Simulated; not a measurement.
A series of calculations on GeS$_{2}$

### Relaxation

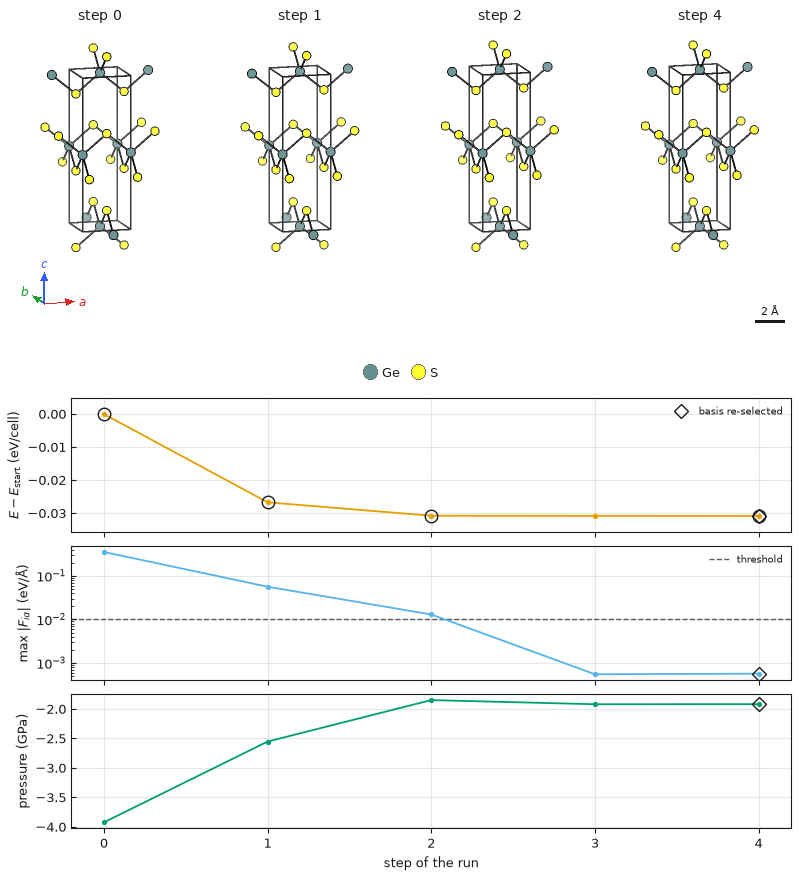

Frames of a relaxation of solid GeS$_{2}$ (set up in P4_2/nmc), marked on the history of the run. A ball-and-stick model of the cell of the calculation, seen slightly off an axis.

Case: volume × 1.10, shape and atoms relaxed.

Level of theory: DFT PBEsol+D3(BJ), scalar-relativistic, plane waves, PAW.

Input file:
```yaml
crystal:
  lattice:
    - [3.5112607289, 0.0, 0.0]
    - [0.0, 3.5112607289, 0.0]
    - [0.0, 0.0, 10.969847752]
  atoms:
    - { symbol: Ge, position: [0.0, 0.0, 0.5] }
    - { symbol: Ge, position: [0.5, 0.5, 0.0] }
    - { symbol: S, position: [0.0, 0.5, 0.8689314479] }
    - { symbol: S, position: [0.0, 0.5, 0.3689314479] }
    - { symbol: S, position: [0.5, 0.0, 0.6310685521] }
    - { symbol: S, position: [0.5, 0.0, 0.1310685521] }
basis:
  ecutwfc: 420
kpoints:
  mp_grid: { grid: [8, 8, 4] }
hamiltonian:
  xc: pbesol
  dispersion: d3bj
scf:
  occupations: { method: gaussian, width: 0.02 }
output:
  forces: true
  stress: true
  eigenvalues: true
relax:
  adjacent_minimum: "off"
  f_tol: 0.01
  max_steps: 30
  cell: { stress_tol: 0.1, fix: [volume] }
```

Command:
```bash
dft run input.yaml --threads 1 --pin off --max-ram 2560MiB --backend cpu --events-out ev --progress --plain --runs-dir out
```

Describe the path.

The largest moves relative to the cell, 0.047 Å, are those of S3, S4, S5 and S6. S5 goes along −c. Ge stays in place. The drawn cell changes at constant volume: a = b 3.511 → 3.476 Å (−1.0 %), c 10.970 → 11.196 Å (+2.1 %). Near-neighbour distances that change, for instance: Ge1–S4 2.269 → 2.244 Å. The space group stays P4_2/nmc (No. 137). Over 3 accepted moves (4 points after the start) the energy falls by 30.8 meV per cell of the calculation. Largest force component: 0.35 eV/Å at the start, 0.00057 eV/Å at the end. The pressure goes from −3.92 to −1.92 GPa. At 1 point the geometry stayed and the basis and grid were re-selected for the new cell (energy shift of less than 0.05 meV per cell of the calculation at most each time). Energy changes below include the shifts from bases selected anew. From step 0 to 1: S atoms move most (0.03 Å), energy −26.7 meV per cell of the calculation. From step 1 to 2: S atoms move most (0.02 Å), energy −4.1 meV per cell of the calculation. From step 2 to 4: energy −0.1 meV per cell of the calculation.

```json
{"step": "0", "E − E(0), meV/atom": "0.00", "largest force component, eV/Å": "0.3540", "pressure, GPa": "-3.92", "note": ""}
{"step": "1", "E − E(0), meV/atom": "-4.45", "largest force component, eV/Å": "0.0564", "pressure, GPa": "-2.55", "note": ""}
{"step": "2", "E − E(0), meV/atom": "-5.13", "largest force component, eV/Å": "0.0130", "pressure, GPa": "-1.85", "note": ""}
{"step": "3", "E − E(0), meV/atom": "-5.13", "largest force component, eV/Å": "0.0006", "pressure, GPa": "-1.92", "note": ""}
{"step": "4", "E − E(0), meV/atom": "-5.14", "largest force component, eV/Å": "0.0006", "pressure, GPa": "-1.92", "note": "same geometry, new basis"}
```

### Relaxation

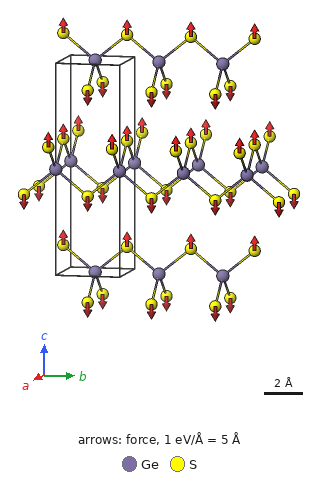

Starting geometry of a crystal of GeS2 (set up in P4_2/nmc) with the computed forces as red arrows. The picture is a ball-and-stick view of the cell of the calculation, repeated 1 × 3 × 1 with one cell outlined, seen slightly off an axis.

Computed with DFT PBEsol+D3(BJ), scalar-relativistic, plane waves, PAW. Set-up: plane-wave cutoff 420 eV; k-point mesh 8 × 8 × 4; occupations gaussian; smearing width 0.02 eV; no spin polarisation; cell and atoms relaxed; force threshold 0.005 eV/Å; at most 80 steps.

### Is this structure relaxed? If not, where do the atoms go?

It isn't relaxed: the largest force vector, on S atoms, is 0.17 eV/Å. The atoms end up moving mostly along the starting forces (cosine between the two patterns 1.00). The largest moves relative to the cell, 0.14 Å, are those of S atoms. Ge stays in place. The drawn cell changes as follows: a = b 3.487 → 3.450 Å (−1.1 %), c 11.380 → 10.332 Å (−9.2 %); the volume changes by −11.2 %. Among the contacts that change: Ge–S 2.239 → 2.234 Å. The space group stays P4_2/nmc (No. 137). Over 5 accepted moves (6 points after the start) the energy falls by 0.134 eV per cell of the calculation. Largest force component: 0.17 eV/Å at the start, 0.001 eV/Å at the end. The pressure goes from −1.66 to 0.02 GPa. The SCF was repeated once at an unchanged geometry on a basis and grid sized afresh for the cell, which shifted the energy by 1.5 meV per cell of the calculation at most. The run took 90 s on 1 thread of Arm Neoverse V1, on a shared host, peak memory 0.46 GiB.

### A change

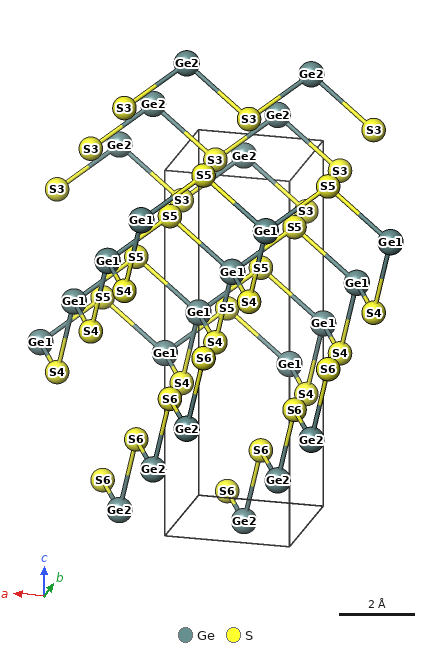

This is crystalline GeS₂ (set up in P4_2/nmc). A ball-and-stick model of the cell of the calculation, repeated 2 × 3 × 1 with one cell outlined, seen from a free direction.

Theory: DFT PBEsol+D3(BJ), scalar-relativistic, plane waves, PAW. (plane-wave cutoff 420 eV; k-point mesh 8 × 8 × 4; occupations gaussian; smearing width 0.02 eV; no spin polarisation)

Change: The volume is changed by +6.0 %. The cell's shape and the atoms are relaxed at that volume.

Q: What does the calculation give for the changed structure?

A: It costs 6.2 meV per atom. Pressure: 0.0 GPa before, −1.4 GPa after. Cell: a = b 3.450 → 3.468 Å (+0.5 %), c 10.332 → 10.835 Å (+4.9 %). Volume +6.0 %. The largest moves relative to the cell, 0.069 Å, are those of S3, S4, S5 and S6. S4 goes along +c. Ge stays in place. Some distances before and after: Ge–S 2.234 → 2.241 Å. The space group stays P4_2/nmc (No. 137).

The changed structure in the same view:

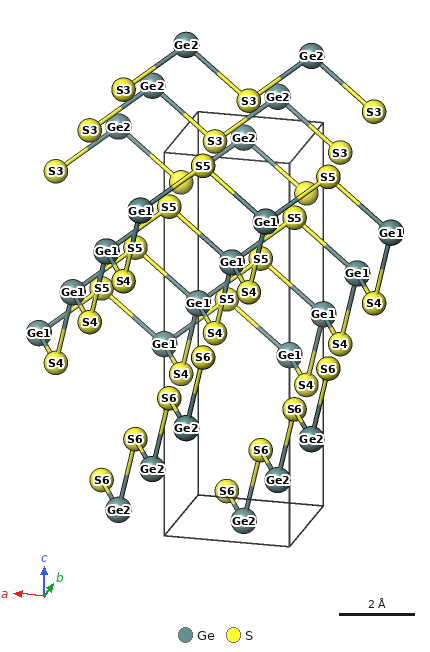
